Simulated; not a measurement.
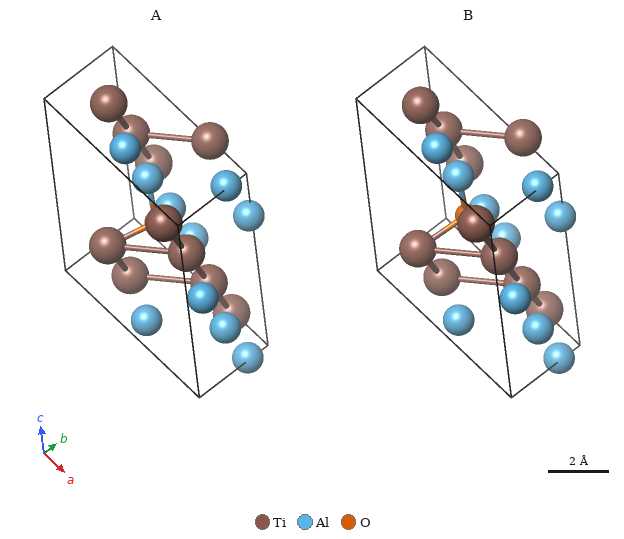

Two geometries of a defect cell of composition Ti8Al8O, drawn at one scale. One is the start of a relaxation, the other its converged end. A ball-and-stick model of the cell of the calculation (origin shifted), seen slightly off an axis.

Method: DFT PBE, scalar-relativistic, plane waves, PAW. (plane-wave cutoff 420 eV; k-point mesh 4 × 4 × 4; occupations gaussian; smearing width 0.1 eV; mesh shifted by (0.5, 0.5, 0.5); no spin polarisation; atoms relaxed in a fixed cell; force threshold 0.02 eV/Å; at most 60 steps)

### Which geometry has the lower energy?

Structure B is the relaxed one. Case: O interstitial, charge +0, atoms relaxed. The O atom moves most: 0.24 Å along [−2 2 3]. By element the largest moves are O 0.24 Å, Al 0.19 Å, Ti 0.13 Å. The lattice vectors keep their values. Among the contacts that change: O–Ti 1.670 → 1.990 Å, O–Ti 1.817 → 1.990 Å, Al–Ti 2.853 → 2.709 Å, Al–O 1.698 → 1.793 Å. Bond angles that change, for instance: Al–O–Al 108.1° → 126.2°, Ti–O–Ti 107.9° → 94.2°, Ti–Ti–O 145.7° → 132.2°. After 4 geometry steps the energy has fallen by 1.624 eV per cell of the calculation. Largest force component: 5.6 eV/Å at the start, 0.0023 eV/Å at the end.

Limits of the set-up: the periodic images lie only 7.0 Å apart, so the values are limited by the cell's size.

Run time: the PBE relaxation behind this (17 atoms in its input) took 2.8 min (wall time) on 4 threads of Intel Xeon at 2.5 GHz (Skylake/Cascade Lake), with a peak memory of 1.1 GiB. Command: `dft run input.yaml --threads 4 --pin off --max-ram 10240MiB --backend cpu --events-out ev --progress --plain --runs-dir out`. The host was shared, so the time is rough. The program was a development build.
